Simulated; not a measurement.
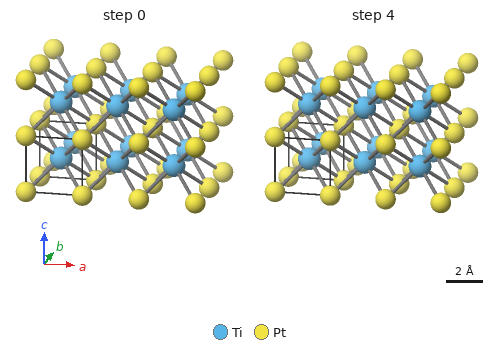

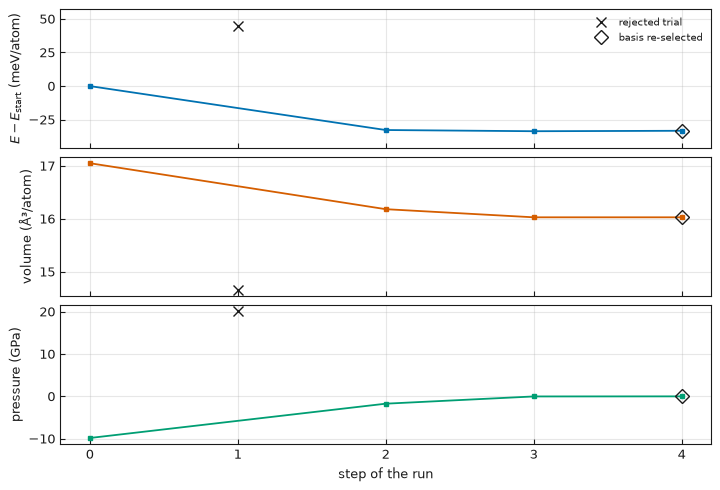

First and last geometry of a relaxation of a crystal of TiPt (a generated structure, set up in Pm-3m) (coarse preliminary run), with the history of the run. A ball-and-stick model of the cell of the calculation, repeated 3 × 2 × 2 with one cell outlined, seen slightly off an axis.

Case: Zr → Ti on all its sites, cell and atoms relaxed.

These are results of DFT PBE, scalar-relativistic, plane waves, PAW, not measurements. Set-up: plane-wave cutoff 420 eV; k-point mesh 6 × 6 × 6; occupations gaussian; smearing width 0.1 eV; no spin polarisation; cell and atoms relaxed; force threshold 0.05 eV/Å; at most 60 steps.

Q: What do the curves and the structures tell?

A: It converged. No atom moves by more than 0.005 Å relative to the cell. Cell: a = b = c 3.243 → 3.177 Å (−2.0 %). Volume −6.0 %. Among the contacts that change: Ti–Ti 3.243 → 3.177 Å, Pt–Ti 2.808 → 2.751 Å. The space group stays Pm-3m (No. 221). Over 2 accepted moves (4 points after the start) the energy falls by 33.3 meV per atom. All forces vanish by symmetry, so only the cell relaxes. The pressure goes from −9.83 to −0.01 GPa. The line search rejected the trial step at point 1 of the run. At 1 point the geometry stayed and the basis and grid were re-selected for the new cell (energy shift of 0.3 meV per atom at most each time).

Run time: the PBE cell relaxation behind this (2 atoms in its input) needed 5.7 s on one thread (processor not recorded). Launch command: `dft run input.yaml --threads 1 --pin off --max-ram 1331MiB --backend cpu --events-out ev --progress --plain --runs-dir out`. The program was a development build.
